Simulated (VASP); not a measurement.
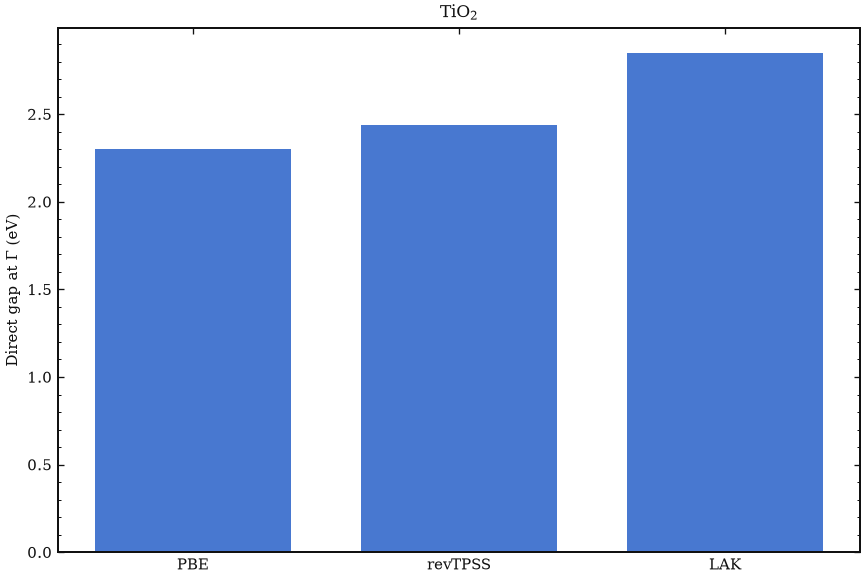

Direct gap at Γ, by several methods on one cell of TiO₂, space group P1, close to C2/m, 9 atoms in the cell; a = 2.97 Å, b = 4.71 Å, c = 7.24 Å, α = 88.08°, β = 78.18°, γ = 90.00°. All runs are without spin-orbit coupling and carry no moments. The cell is at 4 GPa in PBE. The smallest gap is indirect or lies off these points.

**How do the methods rank at Γ?**

From low to high: PBE 2.30, revTPSS 2.44, LAK 2.85 eV.

```csv
method,program,Γ (eV)
PBE,VASP,2.30
revTPSS,VASP,2.44
LAK,VASP,2.85
```

Settings. PBE: VASP PAW PBE potentials, release 64 (Ti_sv, O), 9×6×4 k mesh, 520 eV cutoff, Fermi-Dirac smearing of 0.05 eV (VASP 6.6.1). revTPSS: VASP PAW PBE potentials, release 64 (Ti_sv, O), 7×5×3 k mesh, 520 eV cutoff, Fermi-Dirac smearing of 0.05 eV (VASP 6.6.1). LAK: VASP PAW PBE potentials, release 64 (Ti_sv, O), 7×5×3 k mesh, 520 eV cutoff, Fermi-Dirac smearing of 0.05 eV (VASP).

The usual form of TiO2 is rutile or anatase. LDA, GGA and most meta-GGA functionals understate gaps. revTPSS and LAK: the PAW data sets were made with another functional. Over all k points computed the smallest gap is 2.24 eV in PBE, 2.37 eV in revTPSS and 2.79 eV in LAK, and such a mesh can miss a smaller one.

Wall-clock times with 9 atoms in the input: PBE single point, 8 min on one MPI rank of AMD EPYC 9R45 (Zen 5); revTPSS band structure, 20 min on one MPI rank of Intel Xeon Platinum 8488C (Sapphire Rapids); LAK band structure, 26 min on one MPI rank of AMD EPYC 9R45 (Zen 5). Launch command: `mpirun -np 1 vasp_std > vasp.out`. This isn't a like-for-like benchmark. The hosts were shared with other jobs.
